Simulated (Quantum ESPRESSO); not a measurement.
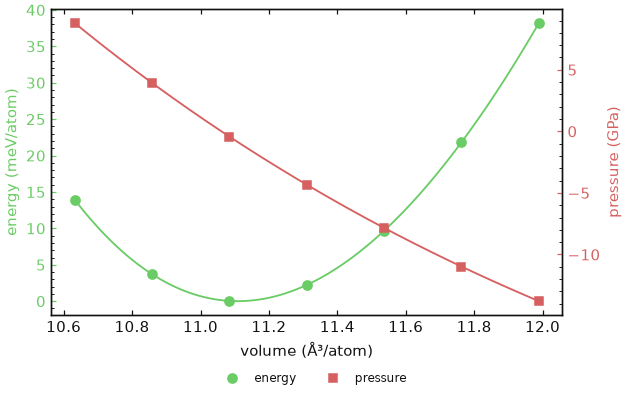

The figure shows the energy and pressure against volume for GaN, space group P6_3mc (No. 186).

Cell as given: a = 3.180 Å, b = 3.180 Å, c = 5.166 Å, α = 90.00°, β = 90.00°, γ = 120.00°; 4 atoms.

Method: plane-wave DFT, no spin polarisation; energies at scaled volumes of the given cell, shape and fractions fixed, counted from the fit's minimum, third-order Birch-Murnaghan fit (Quantum ESPRESSO 7.5). Level: LDA.

```
       setting         value
        k mesh       10×10×5
   occupations   Fermi–Dirac
smearing width       0.05 eV
    potentials  GBRV 1.5 LDA
   wave cutoff      612.3 eV
density cutoff       4898 eV
```

Tabulate the plotted points.

```tsv
volume (Å³/atom)	energy (meV/atom)	pressure (GPa)
10.63	13.93	8.81
10.86	3.69	3.94
11.08	0.05	-0.42
11.31	2.24	-4.33
11.54	9.66	-7.84
11.76	21.87	-10.98
11.99	38.22	-13.79
```

Caveats: the atomic fractions, and in a volume scan the shape, are frozen while scaling, which makes layered, chain and framework solids too stiff.

Time and hardware: the LDA equation of state behind this (4 atoms in its input) needed 3.1 min on one thread of Intel Xeon at 2.6 GHz (Ice Lake). Command: `OMP_NUM_THREADS=1 pw.x -in pw.in > pw.out`. The host was shared with other jobs.
